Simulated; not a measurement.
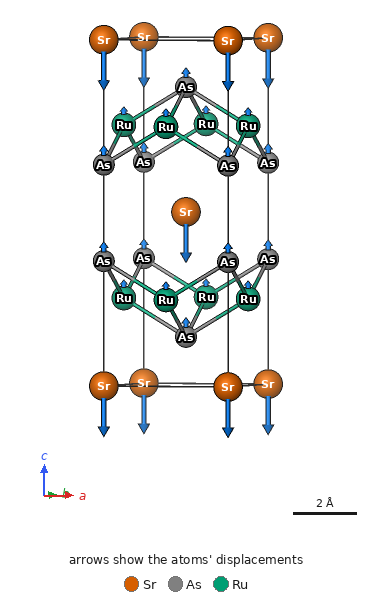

Normal modes of crystalline SrAs$_{2}$Ru$_{2}$, space group I4/mmm (No. 139), at the zone centre. The optical levels lie at 103 (×2), 120, 147 (×2), 157, 234, 243, 255 (×2), 278 (×2) cm⁻¹. One mode is drawn. Displacements are drawn as blue arrows; their common scale and sign are arbitrary. A ball-and-stick model of the conventional cell (2 times the calculation's cell), seen from a free direction. Lengths and directions refer to the drawn axes. Only the shorter bonds are drawn.

The calculation used an electronic-structure code, DFT PBEsol, scalar-relativistic, plane waves, PAW. Set-up: plane-wave cutoff 420 eV; k-point mesh 12 × 12 × 12; occupations fermi dirac; smearing width 0.15 eV; no spin polarisation.

The frequencies depend somewhat on the k-mesh and the smearing.

> To which level does it belong?

The level at 120 cm⁻¹. This is the A₂u mode, optical level 2 of 8, counted from below, infrared-active by symmetry. The Sr sublattice moves against the As and Ru sublattices, along c; the kinetic energy is shared as Sr 80 %, As 11 %, Ru 9 %. In this calculation the crystal has no gap, so free carriers would screen its infrared response.

The PBEsol phonon run behind this took 9.6 min on 2 threads of AMD EPYC 7R13 (Zen 3), with a peak memory of 3.5 GiB. The command was `dft run input.yaml --threads 2 --pin off --max-ram 7168MiB --backend cpu --events-out ev --progress --plain --runs-dir out`. The host was shared, so the time is rough. The program was a development build.
